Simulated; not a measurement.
Ti₂Cd: several calculations on one system

### Relaxation

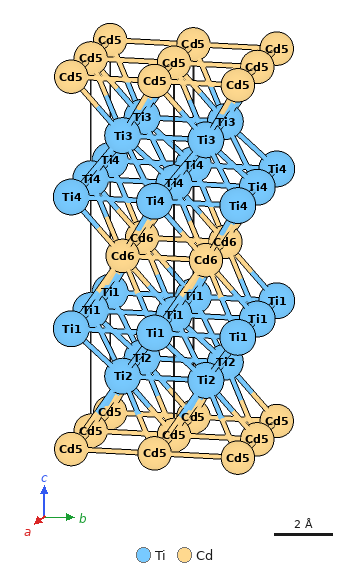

Starting structure of crystalline Ti₂Cd (set up in I4/mmm). The picture is a ball-and-stick view of the cell of the calculation, repeated 2 × 2 × 1 with one cell outlined, seen slightly off an axis.

Case: biaxial strain in the a-b plane of +4.0 %; c and atoms relaxed.

Level of theory: DFT r2SCAN, scalar-relativistic, plane waves, PAW.

Input
```yaml
crystal:
  lattice:
    - [2.9542603466, 0.0, 0.0]
    - [0.0, 2.9542603466, 0.0]
    - [0.0, 0.0, 13.1842628431]
  atoms:
    - { symbol: Ti, position: [0.0, 0.0, 0.3230134653] }
    - { symbol: Ti, position: [0.5, 0.5, 0.1769865347] }
    - { symbol: Ti, position: [0.5, 0.5, 0.8230134653] }
    - { symbol: Ti, position: [0.0, 0.0, 0.6769865347] }
    - { symbol: Cd, position: [0.0, 0.0, 0.0] }
    - { symbol: Cd, position: [0.5, 0.5, 0.5] }
basis:
  ecutwfc: 500
kpoints:
  mp_grid: { grid: [12, 12, 4] }
hamiltonian:
  xc: r2scan
scf:
  occupations: { method: gaussian, width: 0.1 }
output:
  forces: true
  stress: true
  eigenvalues: true
relax:
  adjacent_minimum: "off"
  f_tol: 0.008
  max_steps: 40
  cell: { stress_tol: 0.015, fix: [a, b, gamma] }
```

Run as
```bash
dft run input.yaml --threads 1 --pin off --max-ram 2560MiB --backend cpu --events-out ev --progress --plain --runs-dir out
```

Q: Where does the relaxation end?

A: The largest moves relative to the cell, 0.008 Å, are those of Ti1, Ti2, Ti3 and Ti4. Ti2 goes along −c. Cd stays in place. The volume changes by −2.0 %, with a = b unchanged at 2.954 Å, c 13.184 → 12.916 Å (−2.0 %). Near-neighbour distances that change, for instance: Ti1–Cd6 3.132 → 3.091 Å, Ti1–Ti2 2.841 → 2.825 Å. The space group stays I4/mmm (No. 139). After 3 accepted moves (5 points after the start) the energy has fallen by 2.7 meV per atom. The largest force component goes from 0.037 to under 0.0001 eV/Å. Pressure: −5.09 GPa at the start and −3.33 GPa at the end. At 2 points the geometry stayed and the basis and grid were re-selected for the new cell (energy shift of 0.2 meV per atom at most each time). Cost: 120 s on 1 thread of AMD EPYC 9R45 96-Core Processor (Zen 5), on a shared host, peak memory 0.98 GiB.

Step by step:

| step | E − E(0), meV/atom | largest force component, eV/Å | pressure, GPa | volume, Å³/atom | note |
| --- | --- | --- | --- | --- | --- |
| 0 | 0.00 | 0.0372 | -5.09 | 19.178 |  |
| 1 | -2.44 | 0.1252 | -2.67 | 18.695 |  |
| 2 | -2.95 | 0.0075 | -3.33 | 18.786 |  |
| 3 | -2.71 | 0.0079 | -3.34 | 18.786 | same geometry, new basis |
| 4 | -2.72 | 0.0000 | -3.33 | 18.787 |  |
| 5 | -2.72 | 0.0000 | -3.33 | 18.787 | same geometry, new basis |

The end point in the same view:

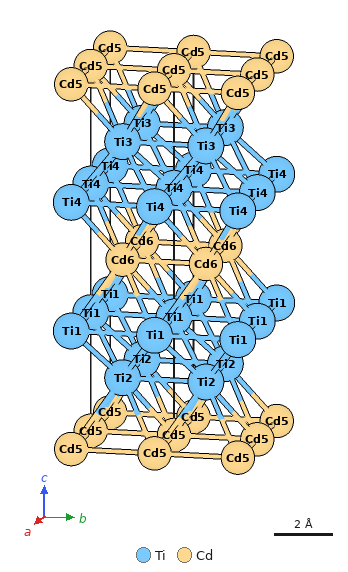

### Relaxation

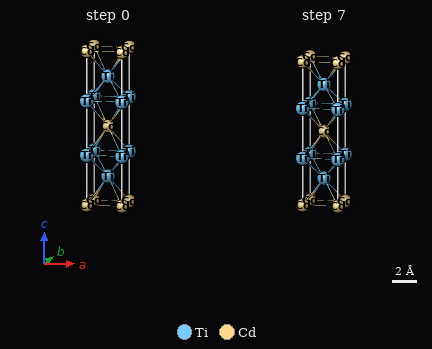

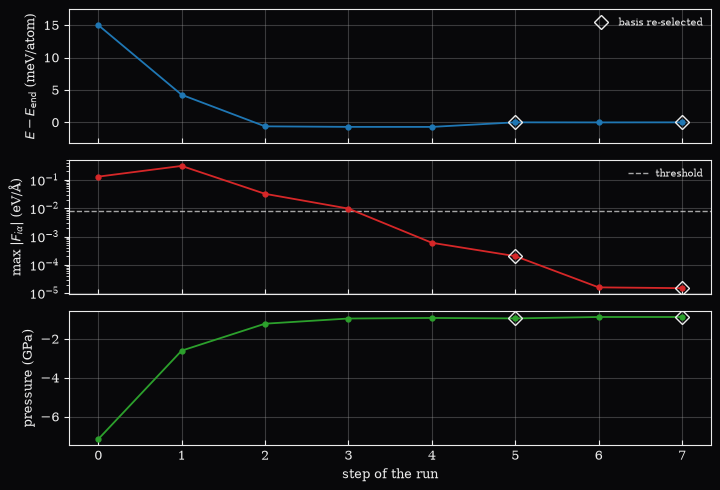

First and last geometry of a relaxation of crystalline Ti$_{2}$Cd (set up in I4/mmm), with the history of the run. Style: ball-and-stick. Shown: the cell of the calculation, slightly off an axis.

Case: biaxial strain in the a-b plane of +6.0 %; c and atoms relaxed.

Method: DFT r2SCAN, scalar-relativistic, plane waves, PAW. (plane-wave cutoff 500 eV; k-point mesh 12 × 12 × 4; occupations gaussian; smearing width 0.1 eV; no spin polarisation; cell relaxed at fixed a, b, gamma; force threshold 0.008 eV/Å; at most 40 steps)

Did the run converge, and what did it change?

Answer. It converged. The largest moves relative to the cell, 0.031 Å, are those of Ti atoms. Cd stays in place. The volume changes by −6.8 %, with a = b unchanged at 3.011 Å, c 13.022 → 12.137 Å (−6.8 %). Among the contacts that change: Cd–Ti 3.132 → 2.997 Å, Ti–Ti 2.865 → 2.820 Å. The space group stays I4/mmm (No. 139). Over 5 accepted moves (7 points after the start) the energy falls by 15.0 meV per atom. The largest force component goes from 0.13 to under 0.0001 eV/Å. Pressure: −7.16 GPa at the start and −0.88 GPa at the end. At 2 points the geometry stayed and the basis and grid were re-selected for the new cell (energy shift of 0.7 meV per atom at most each time).

```
step  E − E(0), meV/atom  largest force component, eV/Å  pressure, GPa  volume, Å³/atom                      note
   0                0.00                         0.1305          -7.16           19.678                          
   1              -10.76                         0.3121          -2.61           18.779                          
   2              -15.63                         0.0323          -1.22           18.396                          
   3              -15.71                         0.0097          -0.96           18.355                          
   4              -15.71                         0.0006          -0.93           18.352                          
   5              -15.01                         0.0002          -0.95           18.352  same geometry, new basis
   6              -15.02                         0.0000          -0.88           18.340                          
   7              -15.01                         0.0000          -0.88           18.340  same geometry, new basis
```

### A change

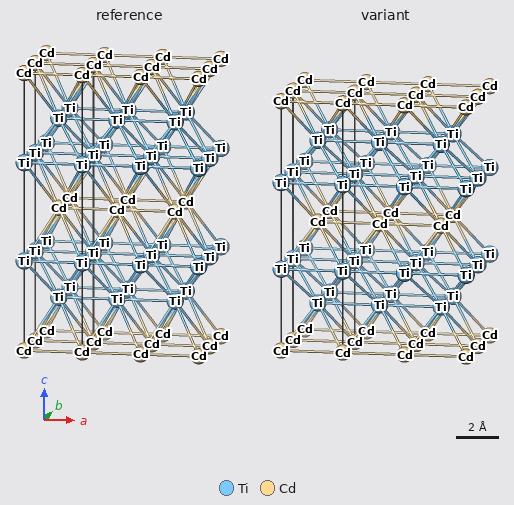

Left: a crystal of Ti2Cd (set up in I4/mmm). Right: the same structure after one change, at the same scale. A ball-and-stick model of the cell of the calculation, repeated 3 × 2 × 1 with one cell outlined, seen slightly off an axis.

All numbers below come from an electronic-structure code, DFT r2SCAN, scalar-relativistic, plane waves, PAW. (plane-wave cutoff 500 eV; k-point mesh 12 × 12 × 4; occupations gaussian; smearing width 0.1 eV; no spin polarisation)

Q: What was changed?

A: Biaxial strain in the a–b plane, +6.0 %, is applied. The c axis and the atoms are relaxed.

Q: And its effect?

A: Energy change: +48.6 meV per atom. The pressure goes from 0.0 to −0.9 GPa. The principal stresses (compression positive) are 0.0 GPa along c and −1.3 GPa across it. The volume changes by +1.0 %, with a = b 2.841 → 3.011 Å (+6.0 %), c 13.508 → 12.137 Å (−10.2 %). The largest moves relative to the cell, 0.041 Å, are those of Ti atoms. Cd stays in place. Near-neighbour distances before and after: Ti–Ti 2.841 → 3.011 Å, Cd–Cd 2.841 → 3.011 Å, Cd–Ti 3.125 → 2.997 Å, Ti–Ti 2.811 → 2.820 Å. The space group stays I4/mmm (No. 139).

### Series

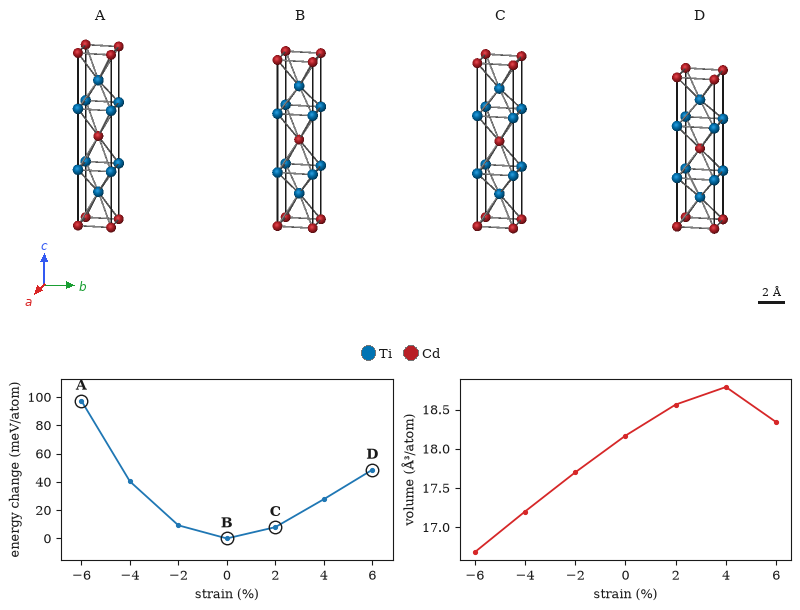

Members of a series of calculations on crystalline Ti2Cd (set up in I4/mmm), marked on the first curve. A ball-and-stick model of the cell of the calculation, seen slightly off an axis.

All numbers below come from an electronic-structure code, DFT r2SCAN, scalar-relativistic, plane waves, PAW. (plane-wave cutoff 500 eV; k-point mesh 12 × 12 × 4; occupations gaussian; smearing width 0.1 eV; no spin polarisation)

Which kind of strain is it, and how does the structure respond?

Biaxial strain in the a–b plane, c and atoms relaxed. A (strain −6.0 %): energy change 97.4 meV/atom, volume 16.68 Å³ per atom. B (strain 0.0 %): energy change 0.0 meV/atom, volume 18.17 Å³ per atom. C (strain 2.0 %): energy change 8.0 meV/atom, volume 18.56 Å³ per atom. D (strain 6.0 %): energy change 48.6 meV/atom, volume 18.34 Å³ per atom. The rest compares A with D. The volume changes by +9.9 %, with a = b 2.670 → 3.011 Å (+12.8 %), c 14.038 → 12.137 Å (−13.5 %). Among the bonded contacts that change: Ti–Ti 2.670 → 3.011 Å, Cd–Cd 2.670 → 3.011 Å, Cd–Ti 3.116 → 2.997 Å.
